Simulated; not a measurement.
Cell and atoms:

```yaml
crystal:
  lattice:
    - [6.78645, 0.00000, 0.00000]
    - [0.00000, 6.78645, 0.00000]
    - [0.00000, 0.00000, 6.85500]
  atoms:
    - { symbol: Br, position: [0.50000, 0.00000, 0.00000] }
    - { symbol: Br, position: [0.00000, 0.50000, 0.00000] }
    - { symbol: Br, position: [0.00000, 0.00000, 0.50000] }
    - { symbol: Rb, position: [0.00000, 0.00000, 0.00000] }
    - { symbol: Br, position: [0.50000, 0.50000, 0.50000] }
    - { symbol: Rb, position: [0.50000, 0.50000, 0.00000] }
    - { symbol: Rb, position: [0.50000, 0.00000, 0.50000] }
    - { symbol: Rb, position: [0.00000, 0.50000, 0.50000] }
```

Say what kind of structure these coordinates give.

The solid is RbBr. Strictly the space group is I4/mmm (No. 139, within 0.01 Å). It is a distorted form of a face-centred cubic structure, space group Fm-3m (No. 225) within 0.25 Å: rock salt (NaCl type). It has 8 atoms to the cell (4 Rb, 4 Br). Br bonds to six Rb in an octahedral arrangement at 3.39 to 3.43 Å. Each Rb atom is coordinated by six Br in an octahedral arrangement at 3.39 to 3.43 Å. The bonds build a three-dimensional framework.

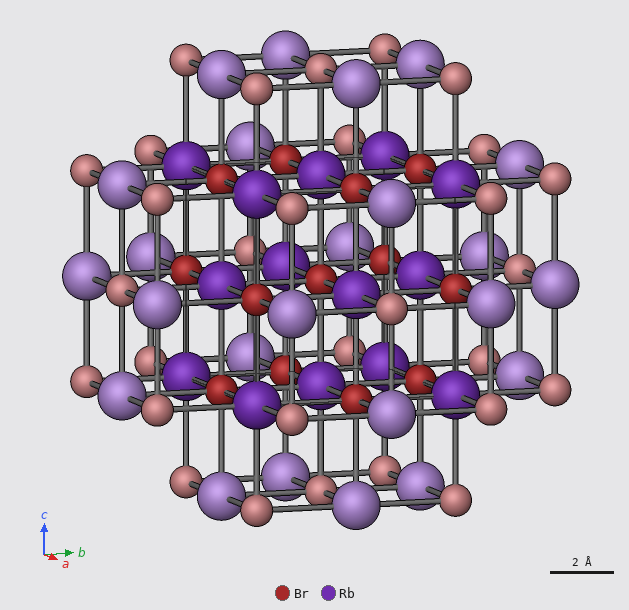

Ball-and-stick drawing of the structure, looking slightly off an axis. The outline marks the drawn cell (a repeat of the simulation cell). Bonded neighbours in the next cells are drawn too, in fainter colours. Colours: rubidium purple, bromine red.

Starting structure: a structure as deposited in the Crystallography Open Database. The cell was then strained or its atoms displaced on purpose. It was the input of a calculation with the program.

Cost: the run behind this (2 atoms in its input) took 4.2 s of wall time on one thread of Arm Neoverse V2, with a peak memory of 0.38 GiB. Launch command: `dft run input.yaml --threads 1 --pin off --max-ram 3072MiB --backend cpu --events-out ev --progress --plain --runs-dir out`. The host was shared, so the time is rough. The program was a development build.
